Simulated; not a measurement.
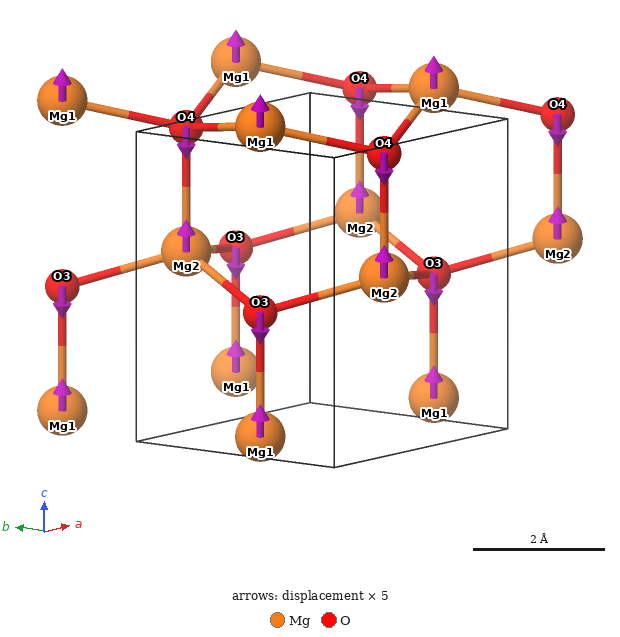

A symmetric starting cell of MgO. The purple arrows show how the atoms are displaced (without the part that the change of the cell carries along), magnified 5 times. Besides, the cell is strained by +4.7 % along c and +3.2 % across it (volume +11.4 %). The picture is a ball-and-stick view of the cell of the calculation, repeated 2 × 2 × 1 with one cell outlined, seen from a free direction.

These are results of DFT PBE, scalar-relativistic, plane waves, PAW, not measurements. Settings: plane-wave cutoff 420 eV; k-point mesh 9 × 9 × 6; occupations gaussian; smearing width 0.02 eV; no spin polarisation.

**How are the atoms displaced, and what does the calculation give?**

Atoms are displaced by 0.10 Å relative to the cell: Mg2 0.10 Å along +c, O4 0.10 Å along −c. No relaxation follows. The starting cell wasn't computed here and needn't be at equilibrium, so the pressure needn't be due to the change alone. The pressure is −4.8 GPa (not all of it need come from the change, since the unchanged cell can be under pressure at this level too). The principal stresses (compression positive) are 6.5 GPa along c and −10.5 GPa across it. The largest forces, 1.5 eV/Å, act on Mg1, Mg2, O3 and O4; on Mg1 it points along −c. The forces point straight back along the displacements (cosine −1.00). Near-neighbour distances before and after: Mg–O 1.973 → 2.101 Å, Mg–O 1.995 → 1.878 Å. The space group stays P6_3mc (No. 186).

The PBE single point behind this (4 atoms in its input) took 4.1 s of wall time on one thread (processor not recorded). Command: `dft run input.yaml --threads 1 --pin off --max-ram 1331MiB --backend cpu --events-out ev --progress --plain --runs-dir out`. The program was a development build.
